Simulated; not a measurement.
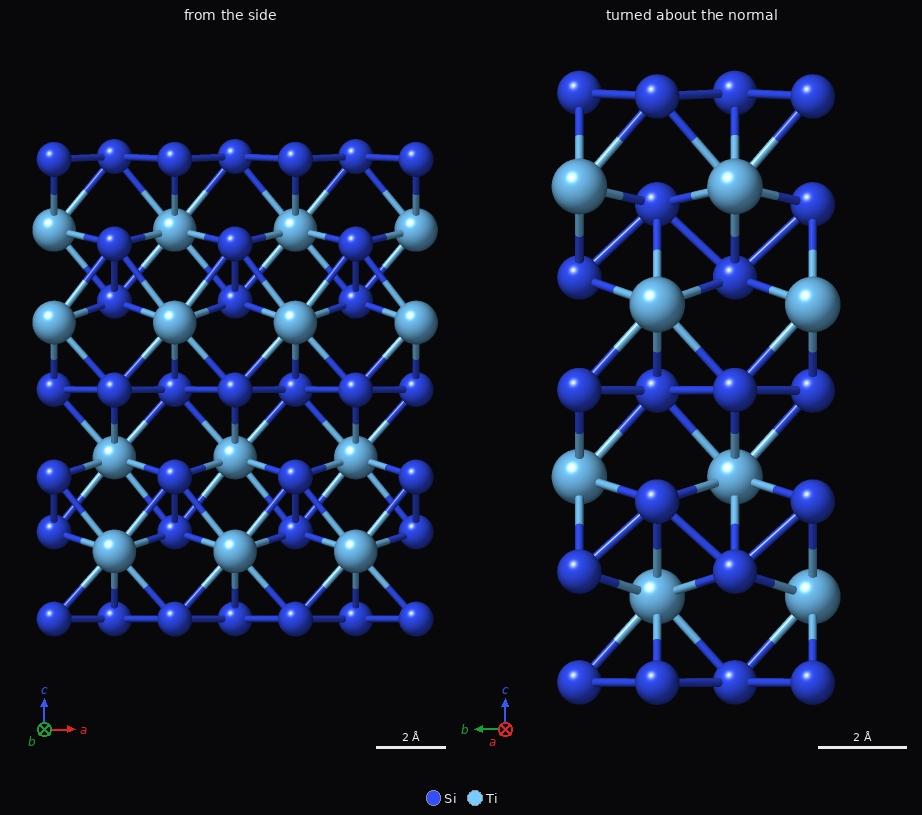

A ball-and-stick picture of a periodic slab, seen from the side and turned about the normal. The surface normal points up in side views; the vacuum is left out. 3×2 cells are drawn in the plane, with atoms at the edges repeated.

The cell holds 4 Ti, 10 Si. The slab was cut from bulk TiSi2 (Cmcm).

Question: Which species face the vacuum on either side?

Answer: The top face ends in Si, the bottom face in Si. The two faces are alike.

Question: What height do the atoms span?

Answer: About 13 Å from the lowest to the highest atom.

Question: Along which plane was the crystal cut?

Answer: (0 1 0).

Origin of the cell: a structure based on an entry of the Materials Project, from which, or from its relaxed cell, a slab was cut. The atoms were relaxed in a fixed cell with the program, DFT PBEsol, scalar-relativistic, plane waves, PAW, but for six held in place.

Some atoms or directions were held in place while the rest relaxed, and force components of up to 0.9 eV/Å remain.

Cost: a run of the PBEsol relaxation behind this (14 atoms in its input) took 2.1 min on 2 threads of Intel Xeon 6975P-C (Granite Rapids), with a peak memory of 0.89 GiB. The host was shared, and the program was a development build.
